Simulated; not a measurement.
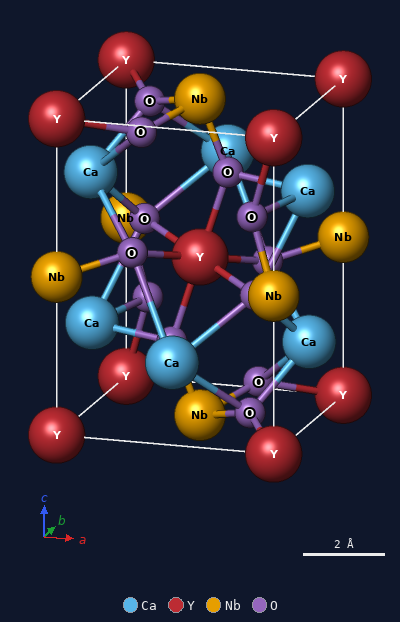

Figure 1. The structure as given in the input (ball-and-stick view of the reduced cell, seen slightly off an axis).

## Run report: Ca2YNbO6, field-gradient calculation (part 1 of 2)

The run: field-gradient calculation of Ca2YNbO6 (P2₁/c, 20 atoms in the cell). Method and program: DFT, r2SCAN, plane-wave PAW, default files, scalar-relativistic, no spin polarisation.

The structure derives from a Materials Project entry. It belongs to a series of runs on one base structure; here: functional r2SCAN. Figures and captions count atoms from 1; the log counts them from 0 in places.

## Output
```
Y, Nb: output.efg is read without spin–orbit coupling, which moves field gradients at and beside such atoms by some per cent and up to a factor of two; PAW files take it under magnetization.noncollinear and magnetization.spin_orbit
Engine: dft, x86_64-unknown-linux-gnu
Pseudopotentials: kind: paw
Pseudopotential: Ca, paw, valence charge 10, recommended cutoff 500 eV (meta_gga), Ca.paw
Pseudopotential: Y, paw, valence charge 11, recommended cutoff 500 eV (meta_gga), Y.paw
Pseudopotential: Nb, paw, valence charge 13, recommended cutoff 500 eV (meta_gga), Nb.paw
Pseudopotential: O, paw, valence charge 6, recommended cutoff 500 eV (meta_gga), O.paw
Functional definition: r2SCAN
  parameter k0 = 0.174
  parameter k1 = 0.065
  parameter a1 = 4.9479
  exchange = r2scan_x(k0 = k0, k1 = k1, a1 = a1)
  correlation = r2scan_c
Crystal: 20 atoms, lattice volume = 270.789 Å³
Basis set: ecut = 500 eV, 6871 PW (Γ), exchange–correlation on 180×180×300 points (64 copies of the dense FFT grid, shifted against one another)
Bands: 100, of which v1, the nominal top of the filled ones, is band 80 counted from 1 (79 counted from 0)
Symmetry: 4 space group operations
Space group: P21/c (ITA 14), of the structure as read, at distance tolerance 6.5e-5 Å
k-points: 24 of 60
Non-local potential: Ca, projectors of the file, l = 0: 3, l = 1: 2, l = 2: 2
Non-local potential: Y, projectors of the file, l = 0: 3, l = 1: 2, l = 2: 2, l = 3: 1
Non-local potential: Nb, projectors of the file, l = 0: 3, l = 1: 2, l = 2: 2, l = 3: 1
Non-local potential: O, projectors of the file, l = 0: 2, l = 1: 2, l = 2: 1
PAW form: soft (Blöchl's): semilocal exchange-correlation on the pseudo side does not see the compensation charge
PAW frozen core: Ca, regenerated for the run's functional (the file was generated under x = pbe(κ = 0.804, μ = 0.2195149727645171), c = pbe(β = 0.06672455060314922))
PAW frozen core: Y, regenerated for the run's functional (the file was generated under x = pbe(κ = 0.804, μ = 0.2195149727645171), c = pbe(β = 0.06672455060314922))
PAW frozen core: Nb, regenerated for the run's functional (the file was generated under x = pbe(κ = 0.804, μ = 0.2195149727645171), c = pbe(β = 0.06672455060314922))
PAW frozen core: O, regenerated for the run's functional (the file was generated under x = pbe(κ = 0.804, μ = 0.2195149727645171), c = pbe(β = 0.06672455060314922))
PAW one-centre angular grid: Ca, 302 points (default); XC on 160 Gauss nodes
PAW one-centre angular grid: Y, 590 points (default); XC on 160 Gauss nodes
PAW one-centre angular grid: Nb, 590 points (default); XC on 160 Gauss nodes
PAW one-centre angular grid: O, 302 points (default); XC on 160 Gauss nodes
Initial density: superposition of atomic densities (neutral atoms: chi_scale 0, normalization atom), corrected by the library's trained network
Initial wavefunctions: pseudopotential atomic-orbital guess
Functional: x = r2scan, c = r2scan; τ floored in thin density (d = 2e-4 eV/Å³)
SCF iter   1: F=—  HF=-30992.524568 eV  |F-HF|=—  |Δ(HF+E_count)|=         —  Δρ=1.39e-2  dr2=7.60e-1  dr2_τ=9.08e-1  ethr=1.77e-3  ⟨swp⟩=7.8  Hψ=10340  notcnv=0  defer=77
preconditioner: auto → Resta (q_TF=auto, 2.499 Å⁻¹)  ε∞=3.7  [insulator: Δε(μ)=4.219 eV  Ē_g=15.903 eV  σ=0.020 eV  W_gap=1.00  n_scr=66 (ndim 8)  ℏωp=25.9 eV  f_vac=0.005  D(μ)=0.00/eV (n_scr^D=0)  ε∞_Penn≈3.7]
SCF iter   2: F=—  HF=-30992.833190 eV  |F-HF|=—  |Δ(HF+E_count)|=   3.09e-1  Δρ=6.59e-3  dr2=4.97e-2  dr2_τ=4.23e-2  ethr=4.75e-4  ⟨swp⟩=2.4  Hψ=3997  notcnv=0  defer=336
SCF iter   3: F=—  HF=-30992.828294 eV  |F-HF|=—  |Δ(HF+E_count)|=   4.90e-3  Δρ=2.87e-3  dr2=1.36e-2  dr2_τ=1.00e-3  ethr=3.10e-5  ⟨swp⟩=2.0  Hψ=3084  notcnv=0  defer=336
SCF iter   4: F=—  HF=-30992.825882 eV  |F-HF|=—  |Δ(HF+E_count)|=   2.41e-3  Δρ=9.96e-4  dr2=1.16e-3  dr2_τ=2.28e-4  ethr=8.50e-6  ⟨swp⟩=2.8  Hψ=3912  notcnv=0  defer=336
SCF iter   5: F=—  HF=-30992.825766 eV  |F-HF|=—  |Δ(HF+E_count)|=   1.16e-4  Δρ=1.97e-4  dr2=6.31e-5  dr2_τ=1.07e-5  ethr=7.24e-7  ⟨swp⟩=3.0  Hψ=4800  notcnv=0  defer=336
SCF iter   6: F=—  HF=-30992.825543 eV  |F-HF|=—  |Δ(HF+E_count)|=   2.22e-4  Δρ=1.12e-4  dr2=2.90e-5  dr2_τ=4.25e-6  ethr=3.94e-8  ⟨swp⟩=2.0  Hψ=3202  notcnv=0  defer=336
SCF iter   7: F=—  HF=-30992.825538 eV  |F-HF|=—  |Δ(HF+E_count)|=   4.73e-6  Δρ=2.17e-5  dr2=1.18e-6  dr2_τ=1.87e-7  ethr=1.81e-8  ⟨swp⟩=2.0  Hψ=3195  notcnv=0  defer=336
SCF iter   8: F=—  HF=-30992.825539 eV  |F-HF|=—  |Δ(HF+E_count)|=   4.00e-7  Δρ=6.55e-6  dr2=1.35e-7  dr2_τ=1.69e-8  ethr=7.36e-10  ⟨swp⟩=2.0  Hψ=3524  notcnv=0  defer=336
SCF iter   9: F=-30992.825539 eV  HF=-30992.825539 eV  |F-HF|=1.58e-9  |Δ(HF+E_count)|=   1.67e-8  Δρ=1.33e-6  dr2=5.39e-9  dr2_τ=3.17e-10  ethr=6.25e-11  ⟨swp⟩=17.8  Hψ=17525  notcnv=0
SCF 1 converged in 9 iterations: F = -30992.825539 eV  dr2 = 5.39e-9
  greatest PAW one-centre occupation: 1.001 electrons in one spin orbital (limit 2), on the Nb atom at site 7 (counted from 0), in its partial waves of l = 0
SCF converged after 9 iterations
Free energy (F): -30992.825539 eV
Harris-Foulkes:  -30992.825539 eV  (|F-HF|=1.58e-9)
Internal energy: -30992.825539 eV  (E = F + TS)
E sigma→0 (E₀):  -30992.825539 eV
Fermi energy:    9.498183 eV
--- Per-component energies (eV) ---
  E_band       = -1093.271860
  E_kinetic    = 4622.642817
  E_local      = -9385.954236  (includes V_loc(G=0)·N_el)
  E_nonlocal   = 1142.001419
  E_hartree    = 3158.617094
  E_xc         = -2115.223378
  E_vxc        = -2978.661284  (∫ρ·V_xc dr)
  E_paw        = -17231.396625  (= ΣΔE_a)
  E_vpaw       = -994.181720  (= ΣTr[D̂ρ^β])
  E_aug_tail   = 0.012040  (compensation charges beyond the density's cutoff)
  E_vtau       = 183.632014  (kinetic-family band-sum trace: ∫τ·v_τ [+ j·A + Jᵃ·Aᵃ] dr)
  E_ewald      = -11181.565950
  E_core_change = -1.958720  (= ΣΔE_core)
  E_smearing   = -0.000000  (= −TS)
  E_closure    = -0.000000  (closes the sum)
  Σ components = -30992.825539   (vs F -30992.825539, Δ=0.00e0)
--- Forces (eV/Å), atoms counted from 1 ---
  atom   1  Ca     0.01582380    -0.00852963    -0.05067829
  atom   2  Ca    -0.01582380     0.00852963     0.05067829
  atom   3  Ca    -0.01582380    -0.00852963     0.05067829
  atom   4  Ca     0.01582380     0.00852963    -0.05067829
  atom   5  Y      0.00000000     0.00000000     0.00000000
  atom   6  Y      0.00000000     0.00000000     0.00000000
  atom   7  Nb     0.00000000    -0.00000000     0.00000000
  atom   8  Nb     0.00000000     0.00000000     0.00000000
  atom   9  O      0.21278641    -0.03387492     0.43513011
  atom  10  O     -0.21278641     0.03387492    -0.43513011
  atom  11  O     -0.21278641    -0.03387492    -0.43513011
  atom  12  O      0.21278641     0.03387492     0.43513011
  atom  13  O      0.44464449    -0.23484619    -0.20446593
  atom  14  O     -0.44464449     0.23484619     0.20446593
  atom  15  O     -0.44464449    -0.23484619     0.20446593
  atom  16  O      0.44464449     0.23484619    -0.20446593
  atom  17  O      0.18234570     0.44900791    -0.11732423
  atom  18  O     -0.18234570    -0.44900791     0.11732423
  atom  19  O     -0.18234570     0.44900791     0.11732423
  atom  20  O      0.18234570    -0.44900791    -0.11732423
  max |Σ_I F_I| component: 1.11e-16 eV/Å
--- Stress (GPa, compression-positive) ---
       -6.262043       0.000000       0.034021
        0.000000      -6.257885       0.000000
        0.034022       0.000000      -6.101005
  P = ⅓ Tr σ = -6.2070 GPa (-62.070 kbar)
--- PAW observables at the nuclei: V_zz in 10²¹ V/m², potentials from the cell's mean, atoms counted from 1 ---
  atom   1  Ca V_zz =    -2.639169   η = 0.5025   by run symmetry: allowed   C_q = +2.6036 MHz
            electrostatic potential = -2216.586052 V   contact ρ = 41203.316614 e/Å³
  atom   2  Ca V_zz =    -2.639169   η = 0.5025   by run symmetry: allowed   C_q = +2.6036 MHz
            electrostatic potential = -2216.586052 V   contact ρ = 41203.316614 e/Å³
  atom   3  Ca V_zz =    -2.639169   η = 0.5025   by run symmetry: allowed   C_q = +2.6036 MHz
            electrostatic potential = -2216.586052 V   contact ρ = 41203.316614 e/Å³
  atom   4  Ca V_zz =    -2.639169   η = 0.5025   by run symmetry: allowed   C_q = +2.6036 MHz
            electrostatic potential = -2216.586052 V   contact ρ = 41203.316614 e/Å³
  atom   5  Y  V_zz =    +2.358982   η = 0.0319   by run symmetry: allowed
            electrostatic potential = -5715.278826 V   contact ρ = 443560.654743 e/Å³
  atom   6  Y  V_zz =    +2.358982   η = 0.0319   by run symmetry: allowed
            electrostatic potential = -5715.278826 V   contact ρ = 443560.654743 e/Å³
  atom   7  Nb V_zz =    +2.698649   η = 0.9219   by run symmetry: allowed   C_q = -20.8810 MHz
            electrostatic potential = -6132.331959 V   contact ρ = 540544.501873 e/Å³
  atom   8  Nb V_zz =    +2.698649   η = 0.9219   by run symmetry: allowed   C_q = -20.8810 MHz
            electrostatic potential = -6132.331959 V   contact ρ = 540544.501873 e/Å³
  atom   9  O  V_zz =    -0.893714   η = 0.8387   by run symmetry: allowed   C_q = +0.5528 MHz
            electrostatic potential = -625.180850 V   contact ρ = 2151.871862 e/Å³
  atom  10  O  V_zz =    -0.893714   η = 0.8387   by run symmetry: allowed   C_q = +0.5528 MHz
            electrostatic potential = -625.180850 V   contact ρ = 2151.871862 e/Å³
  atom  11  O  V_zz =    -0.893714   η = 0.8387   by run symmetry: allowed   C_q = +0.5528 MHz
            electrostatic potential = -625.180850 V   contact ρ = 2151.871862 e/Å³
  atom  12  O  V_zz =    -0.893714   η = 0.8387   by run symmetry: allowed   C_q = +0.5528 MHz
            electrostatic potential = -625.180850 V   contact ρ = 2151.871862 e/Å³
  atom  13  O  V_zz =    +1.164146   η = 0.6360   by run symmetry: allowed   C_q = -0.7200 MHz
            electrostatic potential = -625.094449 V   contact ρ = 2152.029538 e/Å³
  atom  14  O  V_zz =    +1.164146   η = 0.6360   by run symmetry: allowed   C_q = -0.7200 MHz
            electrostatic potential = -625.094449 V   contact ρ = 2152.029538 e/Å³
  atom  15  O  V_zz =    +1.164146   η = 0.6360   by run symmetry: allowed   C_q = -0.7200 MHz
            electrostatic potential = -625.094449 V   contact ρ = 2152.029538 e/Å³
  atom  16  O  V_zz =    +1.164146   η = 0.6360   by run symmetry: allowed   C_q = -0.7200 MHz
            electrostatic potential = -625.094449 V   contact ρ = 2152.029538 e/Å³
  atom  17  O  V_zz =    -1.408947   η = 0.4879   by run symmetry: allowed   C_q = +0.8715 MHz
            electrostatic potential = -625.133452 V   contact ρ = 2151.973747 e/Å³
  atom  18  O  V_zz =    -1.408947   η = 0.4879   by run symmetry: allowed   C_q = +0.8715 MHz
            electrostatic potential = -625.133452 V   contact ρ = 2151.973747 e/Å³
  atom  19  O  V_zz =    -1.408947   η = 0.4879   by run symmetry: allowed   C_q = +0.8715 MHz
            electrostatic potential = -625.133452 V   contact ρ = 2151.973747 e/Å³
  atom  20  O  V_zz =    -1.408947   η = 0.4879   by run symmetry: allowed   C_q = +0.8715 MHz
            electrostatic potential = -625.133452 V   contact ρ = 2151.973747 e/Å³
--- Band table (eV; the first three rows and the last of 24) ---
  k-point 0: bands = ["-48.6054", "-48.6054", "-33.0892", "-33.0880", "-31.7117", "-31.7104", "-31.7042", "-31.7015", "-23.9728", "-23.9719", "-23.9396", "-23.9393", "-23.9214", "-23.9213", "-13.0370", "-12.9998", "-12.9098", "-12.9071", "-12.8300", "-12.8267", "-12.1779", "-12.1139", "-12.1077", "-12.0064", "-11.9430", "-11.9352", "-11.8994", "-11.8932", "-11.8827", "-11.8590", "-11.8433", "-11.8400", "-9.7068", "-9.2986", "-9.1927", "-9.1663", "-8.9992", "-8.9874", "-8.3678", "-8.2549", "-8.2287", "-8.1644", "-8.0795", "-8.0524", "3.8123", "3.8657", "3.9445", "4.0419", "4.1022", "4.2881", "4.3575", "4.3716", "4.5050", "4.7301", "5.1907", "5.3565", "5.5221", "5.7251", "5.9798", "6.0220", "6.1041", "6.1209", "6.4094", "6.4280", "6.6757", "6.6963", "6.6994", "6.7384", "6.8595", "7.0127", "7.0675", "7.1077", "7.1262", "7.1755", "7.2631", "7.2868", "7.3332", "7.3814", "7.4226", "7.5150", "11.3884", "11.4945", "11.6149", "11.6772", "11.9899", "12.1919", "13.7644", "13.9652", "14.0973", "14.1198", "14.4895", "14.6792", "14.9359", "14.9672", "15.1472", "15.1664", "15.2072", "15.2716", "15.2870", "15.5446"]
  k-point 1: bands = ["-48.6054", "-48.6054", "-33.0889", "-33.0883", "-31.7113", "-31.7107", "-31.7035", "-31.7022", "-23.9725", "-23.9721", "-23.9395", "-23.9393", "-23.9213", "-23.9212", "-13.0227", "-12.9944", "-12.9436", "-12.9282", "-12.8425", "-12.8402", "-12.1317", "-12.0857", "-12.0613", "-11.9843", "-11.9752", "-11.9565", "-11.9430", "-11.9245", "-11.8701", "-11.8610", "-11.8449", "-11.8435", "-9.5379", "-9.2890", "-9.2078", "-9.1728", "-8.8599", "-8.8429", "-8.5055", "-8.4358", "-8.2147", "-8.1731", "-8.1437", "-8.1206", "3.9193", "3.9668", "4.0171", "4.1654", "4.1866", "4.2833", "4.4929", "4.5586", "4.6544", "4.7942", "4.8980", "5.0150", "5.7024", "5.7833", "5.8248", "6.0044", "6.0469", "6.0815", "6.3763", "6.3813", "6.4547", "6.5056", "6.6587", "6.6714", "6.7775", "6.9377", "7.0649", "7.1742", "7.2049", "7.2400", "7.2755", "7.3111", "7.3399", "7.3406", "7.4013", "7.4145", "11.5140", "11.5466", "11.7695", "11.7806", "11.9859", "12.0795", "14.0120", "14.0650", "14.1724", "14.3402", "14.4376", "14.6446", "14.6797", "15.0692", "15.1271", "15.1798", "15.2746", "15.3583", "15.3638", "15.6156"]
  k-point 2: bands = ["-48.6054", "-48.6054", "-33.0889", "-33.0881", "-31.7109", "-31.7089", "-31.7055", "-31.7026", "-23.9725", "-23.9719", "-23.9394", "-23.9392", "-23.9215", "-23.9214", "-13.0353", "-12.9911", "-12.9376", "-12.9321", "-12.8621", "-12.8551", "-12.1149", "-12.0716", "-12.0660", "-11.9932", "-11.9510", "-11.9337", "-11.9208", "-11.9155", "-11.8979", "-11.8872", "-11.8690", "-11.8583", "-9.4812", "-9.1752", "-9.0897", "-9.0390", "-8.9685", "-8.9660", "-8.4184", "-8.3646", "-8.3563", "-8.3053", "-8.1583", "-8.1519", "3.9827", "4.0507", "4.0868", "4.1624", "4.2553", "4.4532", "4.4715", "4.5302", "4.6536", "4.7878", "5.0189", "5.0223", "5.6225", "5.6880", "5.8089", "5.9062", "6.0156", "6.0800", "6.3209", "6.3499", "6.5218", "6.6414", "6.6647", "6.7925", "6.8318", "6.8794", "6.8910", "6.9119", "7.0674", "7.1105", "7.1412", "7.1498", "7.2546", "7.2972", "7.4499", "7.4834", "11.5915", "11.7383", "11.8317", "11.8786", "12.0461", "12.1210", "13.9578", "14.1495", "14.2009", "14.4146", "14.4766", "14.5443", "14.5810", "15.1053", "15.1552", "15.1834", "15.3675", "15.4109", "15.5556", "15.5647"]
  k-point 23: bands = ["-48.6054", "-48.6054", "-33.0881", "-33.0881", "-31.7088", "-31.7088", "-31.7056", "-31.7056", "-23.9726", "-23.9726", "-23.9392", "-23.9392", "-23.9219", "-23.9219", "-13.0194", "-13.0194", "-12.9384", "-12.9384", "-12.8682", "-12.8682", "-12.1939", "-12.1939", "-11.9550", "-11.9550", "-11.9422", "-11.9422", "-11.9046", "-11.9046", "-11.8712", "-11.8712", "-11.8511", "-11.8511", "-9.3036", "-9.3036", "-9.1811", "-9.1811", "-9.0313", "-9.0313", "-8.3717", "-8.3717", "-8.1824", "-8.1824", "-8.1093", "-8.1093", "3.8518", "3.8518", "3.9547", "3.9547", "4.1810", "4.1810", "4.5371", "4.5371", "5.0297", "5.0297", "5.2305", "5.2305", "5.6313", "5.6313", "5.8688", "5.8688", "6.0053", "6.0053", "6.2502", "6.2502", "6.4673", "6.4673", "6.6567", "6.6567", "6.7586", "6.7586", "6.9367", "6.9367", "7.0107", "7.0107", "7.2063", "7.2063", "7.3226", "7.3226", "7.3843", "7.3843", "11.5120", "11.5120", "12.0510", "12.0510", "12.1285", "12.1285", "14.1060", "14.1060", "14.1757", "14.1757", "14.6632", "14.6632", "14.9887", "14.9887", "15.1580", "15.1580", "15.4817", "15.4817", "15.6103", "15.6103"]
--- Löwdin populations: 20 sites ---
  site symbol       q [e]
     0     Ca      8.2540
     1     Ca      8.2540
     2     Ca      8.2540
     3     Ca      8.2540
     4      Y      9.9394
     5      Y      9.9394
     6     Nb     11.4487
     7     Nb     11.4487
     8      O      6.9150
     9      O      6.9150
    10      O      6.9150
    11      O      6.9150
    12      O      6.8899
    13      O      6.8899
    14      O      6.8899
    15      O      6.8899
    16      O      6.9020
    17      O      6.9020
    18      O      6.9020
    19      O      6.9020
  spilling = 0.008625 (of n_electrons = 160.000000)
```

Cost: the run behind this (20 atoms in its input) took 81 s (wall time) on one thread of Intel Xeon Platinum 8488C (Sapphire Rapids). The command was `dft run input.yaml --threads 1 --pin off --max-ram 2560MiB --backend cpu --events-out ev --progress --plain --runs-dir out`. The host was shared, so the time is rough. The program was a development build.
